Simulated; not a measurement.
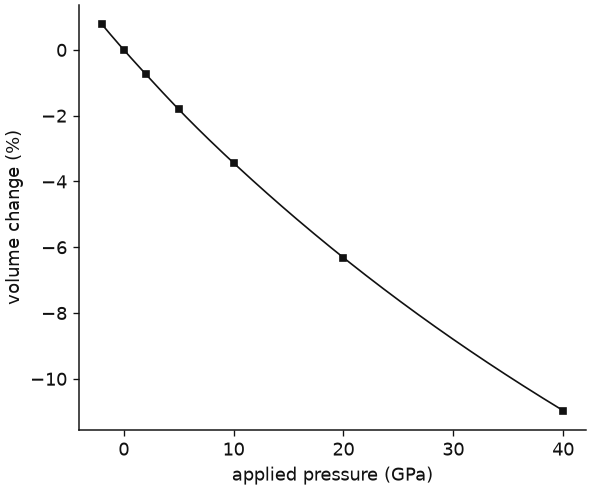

The picture above shows the volume change against applied pressure.

Calculation: volume, enthalpy and cell of a crystal along a series of hydrostatic pressures at zero temperature, keeping its symmetry; changes are against the given cell; the k mesh follows the cell and the gap; plane waves with PAW datasets, Γ-centred k mesh; energies extrapolated to zero smearing. Level: PBE, no spin polarisation.

Q: For which of these solids was it computed?
A. SiS₂, Ibam (No. 72), 32.9 Å³/atom
B. IrO₂, P4_2/mnm (No. 136), 10.9 Å³/atom
C. GaAs, P6_3mc (No. 186), 23.7 Å³/atom
D. KMgF₃, Pm-3m (No. 221), 13.3 Å³/atom

A: B, IrO₂: volume change from −10.97 % to 0.78 %. The others give: SiS₂, volume change from −57.34 % to 0.00 %; GaAs, volume change from −38.93 % to 1.67 %; KMgF₃, volume change from −31.90 % to 5.18 %.

For GaAs, limits of the calculation: a crossing between the sampled k points may be missed; far from the equilibrium volume; narrow smearing for a metal.

For IrO₂, limits of the calculation: no spin polarisation, a magnetic state may lie lower.

For SiS₂, limits of the calculation: a crossing between the sampled k points may be missed; weakly bound, no dispersion correction.

Cost: 28 timed runs behind this (inputs of 4 to 6 atoms) needed 7.4 s to 2.2 min of wall time each (median 68 s), on 1 to 4 threads of various AMD EPYC and Arm Neoverse processors. Launch command of the longest: `dft run input.yaml --threads 1 --pin off --max-ram 2560MiB --backend cpu --events-out ev --progress --plain --runs-dir out`. The hosts were shared with other jobs. The program was a development build.
